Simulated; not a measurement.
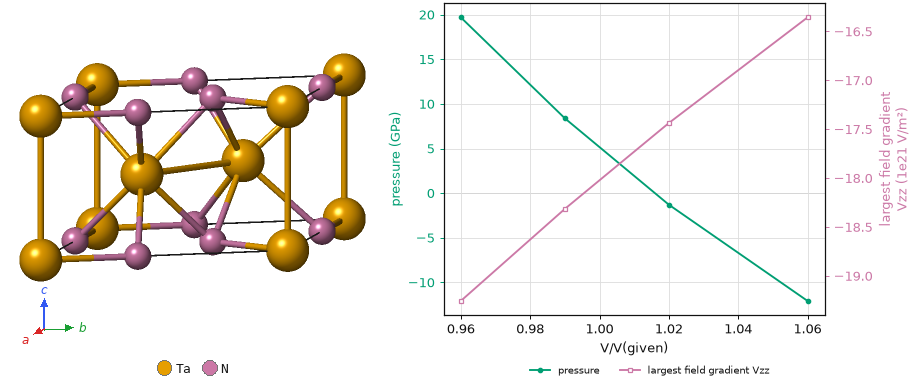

Figure. Pressure and largest field gradient Vzz against V/V(given) for TaN, space group P-62m (No. 189). The conventional cell is drawn beside the plot.

V(given) is 11.34 Å³/atom.

The pressure falls from 19.7 GPa at V/V(given) 0.96 to −12.1 GPa at 1.06, and changes sign near 1.02. The largest field gradient Vzz rises from −19.255 1e21 V/m² at V/V(given) 0.96 to −16.356 1e21 V/m² at 1.06.

Computed with an electronic-structure code: periodic Kohn-Sham DFT of a crystal at fixed atoms, scaled to the stated factor times the given cell; pressure positive in compression. Level: PBE.

method all-electron PAW; relativity scalar; k mesh 6×6×9; occupations Fermi–Dirac; smearing width 0.01 eV; nucleus Gaussian.

Cell as given: a = 5.196 Å, b = 5.196 Å, c = 2.911 Å, α = 90.00°, β = 90.00°, γ = 120.00°; 6 atoms.

Caveats: field gradient without spin-orbit coupling on heavy atoms; no gap: field gradients move with the k mesh; no spin-orbit coupling on heavy atoms; the atomic fractions, and in a volume scan the shape, are frozen while scaling, which makes layered, chain and framework solids too stiff.

Timing: 4 timed runs behind this (inputs of 6 atoms) needed 39 to 50 s of wall time each, on 2 threads of Intel Xeon 6975P-C (Granite Rapids). Launch command: `dft run input.yaml --threads 2 --pin off --max-ram 6144MiB --backend cpu --events-out ev --progress --plain --runs-dir out`. The hosts were shared, so the times are rough. The program was a development build.
